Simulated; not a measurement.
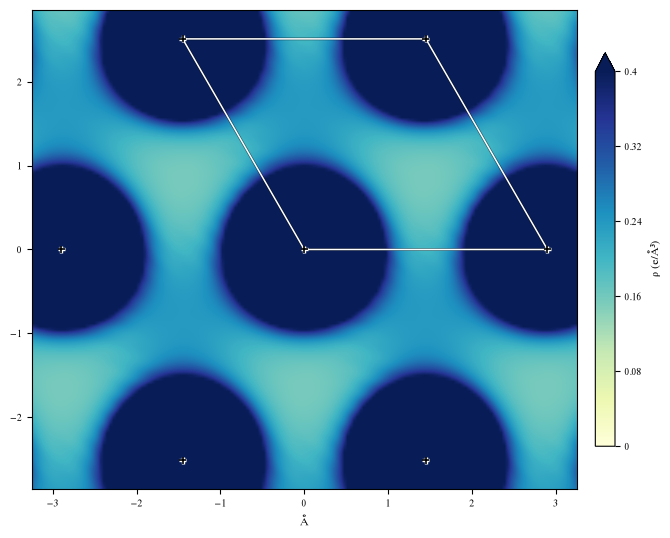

The valence electron density on a plane through atoms (crosses mark nuclei in the plane).

These are results of an electronic-structure code, DFT PBEsol, scalar-relativistic, plane waves, PAW, not measurements.

Candidates:
A. Ti, a = 2.90 Å, b = 2.90 Å, c = 4.59 Å, α = 90.00°, β = 90.00°, γ = 120.00°. Space group P6₃/mmc; computed without spin polarisation.
B. Nb$_{2}$O$_{5}$, a = 12.87 Å, b = 3.82 Å, c = 3.96 Å, α = 90.00°, β = 90.66°, γ = 90.00°. Space group C2/m; a structure from a database of computed crystals, not necessarily the ambient phase.
C. BiTe, a = 4.80 Å, b = 4.80 Å, c = 9.59 Å, α = 90.00°, β = 90.00°, γ = 120.00°. Space group R-3m; a structure from a database of computed crystals, not necessarily the ambient phase; computed without spin polarisation.

Which system is this?

Candidate A: Ti on the (001) plane of the conventional cell, which holds Ti. Ti–Ti (2.90 Å): ρ at the midpoint is about 0.2 e/Å³.

Cost: 3 timed runs behind this (PBEsol cell relaxation; inputs of 2 to 7 atoms) needed 38 s to 2.4 min of wall time each, on 1 to 2 threads of Arm Neoverse V2 or Intel Xeon at 2.7 GHz. The hosts were shared with other jobs. The program was a development build.
